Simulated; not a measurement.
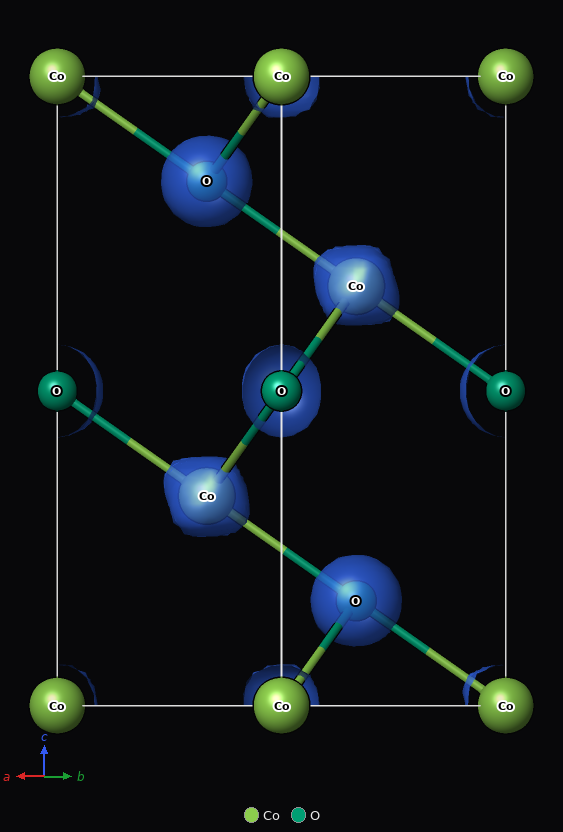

The picture shows: CoO. Density of the Kohn–Sham states from −8.4 to −5.6 eV about the valence-band maximum (the lower third of the upper valence band), scaled to one electron a cell: blue surface at 0.15 1/Å³, in the conventional cell seen along [110].

Space group R-3m; the calculation finds a residual pressure of about 10 GPa at this fixed cell; spin-polarised. Net moment 3.0 μB in the 2-atom cell of the calculation; not all magnetic orders were tried. Effective Hubbard U: 3.3 eV on Co d. The cell comes from a database of computed structures, not from a measurement.

These are results of DFT PBE+U, scalar-relativistic, plane waves, PAW, not measurements.

The plotted fields are those of the smooth pseudo-waves, so they aren't physical inside the PAW spheres.

Question: Which atoms and orbitals make up these states?

Answer: Projected on a minimal set of atomic orbitals (Löwdin), they are Co 3d (45 %) and O 2p (45 %).
In space (atomic cells sized by Bader volumes) the density divides as O about 50 % and Co about 50 %.
Its net spin polarisation is +52 % (up less down).

Run time: 2 min on 2 threads of Intel(R) Xeon(R) Platinum 8259CL CPU @ 2.50GHz (Skylake/Cascade Lake), on a shared host, peak memory 2.2 GiB.
